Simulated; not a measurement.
System: ZnS.

```xyz
8
Lattice="4.8227 0.0000 0.0000 0.0000 0.0000 -4.8227 0.0000 4.8227 0.0000" Properties=species:S:1:pos:R:3 pbc="T T T"
Zn    2.4113    0.0000   -2.4113
Zn    0.0000    2.4113   -2.4113
Zn    0.0000    0.0000    0.0000
Zn    2.4113    2.4113    0.0000
S     3.6170    1.2057   -3.6170
S     1.2057    3.6170   -3.6170
S     1.2057    1.2057   -1.2057
S     3.6170    3.6170   -1.2057
```

Space group F-43m; computed pressure about 50 GPa in this cell.

The calculation used DFT PBEsol, scalar-relativistic, plane waves, PAW.

Q: Predict the valence pseudo-density and electron localisation function between the atoms.

A: Zn–S (2.09 Å): ρ at the midpoint is about 0.8 e/Å³; the ELF peaks at about 0.90 in the valence shell of S, 0.8 Å from its nucleus, and is about 0.60 at the midpoint.

Q: Metal or insulator at this level of theory?

A: It is gapped, with a Kohn–Sham gap of 2.3 eV on the k-point mesh (the band edges may lie off the mesh, which would make the gap smaller).

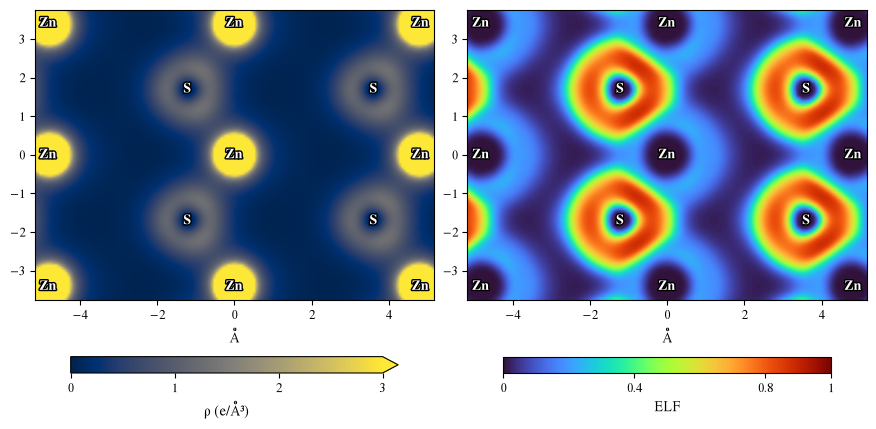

Computed valence pseudo-density and electron localisation function on the (110) plane of the conventional cell, in this order. 

Timing: the PBEsol cell relaxation behind this (2 atoms in its input) took 19 s of wall time on one thread of Intel Xeon 6975P-C (Granite Rapids), with a peak memory of 0.36 GiB. Launch command: `dft run input.yaml --threads 1 --pin off --max-ram 3072MiB --backend cpu --events-out ev --progress --plain --runs-dir out`. The host was shared with other jobs. The program was a development build.
